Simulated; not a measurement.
A periodic structure is given below.

```cif
data_structure
_symmetry_space_group_name_H-M 'P 1'
_symmetry_Int_Tables_number 1
_cell_length_a 7.7016
_cell_length_b 7.7016
_cell_length_c 27.5394
_cell_angle_alpha 90.000
_cell_angle_beta 90.000
_cell_angle_gamma 120.000
_cell_volume 1414.64
loop_
_atom_site_label
_atom_site_type_symbol
_atom_site_fract_x
_atom_site_fract_y
_atom_site_fract_z
_atom_site_occupancy
P1 P 0.50000 0.00000 0.29560 1
P2 P 0.50000 0.50000 0.29560 1
P3 P 0.00000 0.00000 0.29560 1
P4 P 0.00000 0.50000 0.29560 1
Ga1 Ga 0.16667 0.83333 0.32414 1
Ga2 Ga 0.16667 0.33333 0.32414 1
Ga3 Ga 0.66667 0.83333 0.32414 1
Ga4 Ga 0.66667 0.33333 0.32414 1
P5 P 0.66667 0.83333 0.40977 1
P6 P 0.66667 0.33333 0.40977 1
P7 P 0.16667 0.83333 0.40977 1
P8 P 0.16667 0.33333 0.40977 1
Ga5 Ga 0.33414 0.66599 0.43754 1
Ga6 Ga 0.33402 0.16798 0.43795 1
Ga7 Ga 0.83209 0.66605 0.43737 1
Ga8 Ga 0.83320 0.16673 0.43643 1
P9 P 0.80495 0.65209 0.52624 1
P10 P 0.83180 0.16660 0.52657 1
P11 P 0.34828 0.65138 0.52644 1
P12 P 0.34658 0.19473 0.52772 1
Ga9 Ga 0.50314 0.50258 0.58643 1
Ga10 Ga 0.48194 0.99039 0.53590 1
Ga11 Ga 0.00870 0.51636 0.53618 1
Ga12 Ga 0.00647 0.99155 0.53612 1
Si1 Si 0.93602 0.89588 0.67215 1
Si2 Si 0.10562 0.71892 0.65760 1
H1 H 0.07603 0.08532 0.69844 1
H2 H 0.75171 0.77815 0.70206 1
H3 H 0.87999 0.95572 0.62537 1
H4 H 0.29427 0.84986 0.62994 1
H5 H 0.98342 0.53221 0.62793 1
H6 H 0.15938 0.65881 0.70440 1
```

Give a crystallographic description of this input.

The formula is Ga6SiP6H3. Cell content 12 Ga, 2 Si, 12 P, 6 H; Z = 2. Each Si atom is coordinated by three H and one Si in a distorted tetrahedral arrangement (1.49 to 1.51 Å to H, 2.35 Å to Si). The H atoms are each bonded to one Si at 1.49 to 1.51 Å.

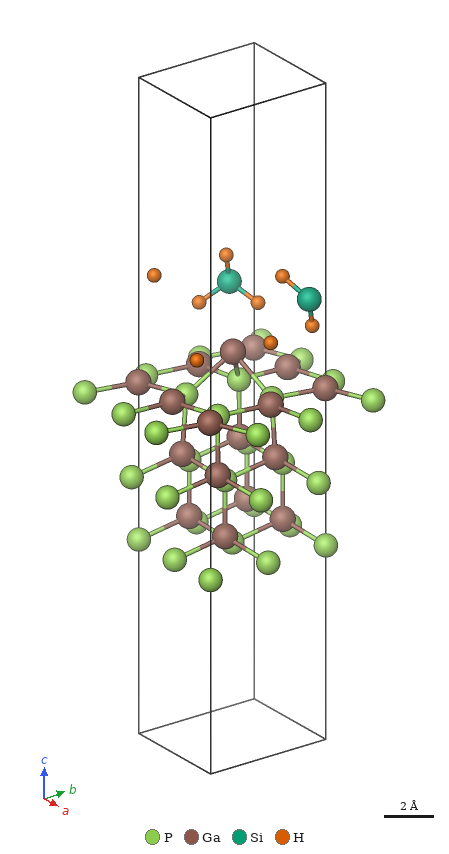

Ball-and-stick representation of a periodic structure, projected slightly off an axis. One simulation cell is framed, with atoms on its boundary repeated. Some atoms of the next cells are drawn as well.

Provenance: a structure based on an entry of the Crystallography Open Database, from which, or from its relaxed cell, a slab was cut and an adsorbate added. The atoms were relaxed in a fixed cell with DFT PBE+D3(BJ), scalar-relativistic, plane waves, PAW, but for twelve held in place.

Some atoms or directions were held in place while the rest relaxed, and force components of up to 0.6 eV/Å remain.

The PBE+D3(BJ) relaxation behind this (32 atoms in its input) took 24 min (wall time) on 4 threads of Arm Neoverse V2, with a peak memory of 4.3 GiB. Launch command: `dft run input.yaml --threads 4 --pin off --max-ram 10240MiB --backend cpu --events-out ev --progress --plain --runs-dir out`. The host was shared, and the program was a development build.
